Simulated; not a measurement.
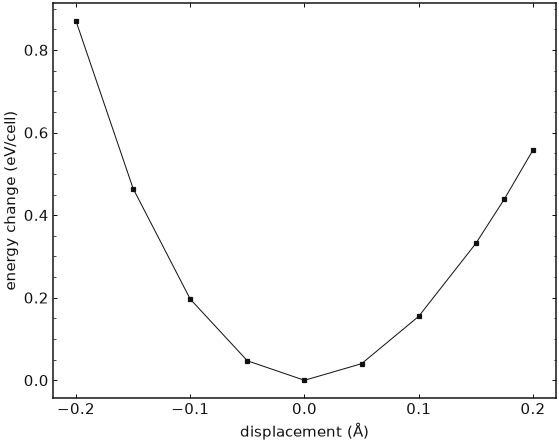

Plotted: energy change against displacement for BN, space group P6_3mc (No. 186).

Starting cell:
```yaml
crystal:
  lattice:
    - [2.55394, 0.00000, 0.00000]
    - [-1.27697, 2.21178, 0.00000]
    - [0.00000, 0.00000, 4.22685]
  atoms:
    - { symbol: B, position: [0.66667, 0.33333, 0.99972] }
    - { symbol: B, position: [0.33333, 0.66667, 0.49972] }
    - { symbol: N, position: [0.66667, 0.33333, 0.62528] }
    - { symbol: N, position: [0.33333, 0.66667, 0.12528] }
```

How it was computed, with an electronic-structure code: one atom of a crystal moved along a line, all else fixed, by plane-wave density functional theory with PAW datasets, free energies less that of the undisturbed cell, pressure positive in compression; scalar-relativistic. Level: r2SCAN, no spin polarisation.

```
       setting                              value
   wave cutoff                             500 eV
        k mesh                            12×12×6
   occupations                           Gaussian
smearing width                            0.05 eV
       k shift             (0, 0, 0) (mesh steps)
         start                           as given
    moved atom                                  1
     direction  (0, 0, 1) (Cartesian unit vector)
```

From this curve and the settings, what does the calculation give for the force along the direction (sum over moved atoms), pressure and gap on the k mesh at the same points?

The force along the direction (sum over moved atoms) falls from 9.6 eV/Å at displacement −0.200 Å to −4.9 eV/Å at 0.200 Å, and changes sign near 0.001 Å. The pressure goes from 2.697 GPa at displacement −0.200 Å to 1.078 GPa at 0.200 Å, not monotonically, with a low of −4.741 GPa at 0.000 Å, and changes sign near −0.164 Å and 0.176 Å. The gap on the k mesh stays open and runs from 3.554 eV at displacement −0.200 Å to 5.460 eV at 0.200 Å, with its largest value, 6.072 eV, at 0.100 Å.

```tsv
displacement (Å)	force along the direction (sum over moved atoms) (eV/Å)	pressure (GPa)	gap on the k mesh (eV)
-0.200	9.6	2.697	3.554
-0.150	6.7	-1.058	4.179
-0.100	4.1	-3.405	4.770
-0.050	1.9	-4.566	5.304
0.000	0.0	-4.741	5.755
0.050	-1.6	-4.108	6.048
0.100	-3.0	-2.829	6.072
0.150	-4.1	-1.055	5.985
0.175	-4.5	-0.026	5.721
0.200	-4.9	1.078	5.460
```

Keep in mind: reference crystal is not relaxed.

Run times: 10 of the runs behind this (r2SCAN single point; inputs of 4 atoms) took 10 to 14 s of wall time each (median 12 s), on 2 threads of Intel Xeon at 2.5 GHz (Skylake/Cascade Lake). Launch command: `dft run input.yaml --threads 2 --pin off --max-ram 5120MiB --backend cpu --events-out ev --progress --plain --runs-dir out`. The hosts were shared, and the program was a development build.
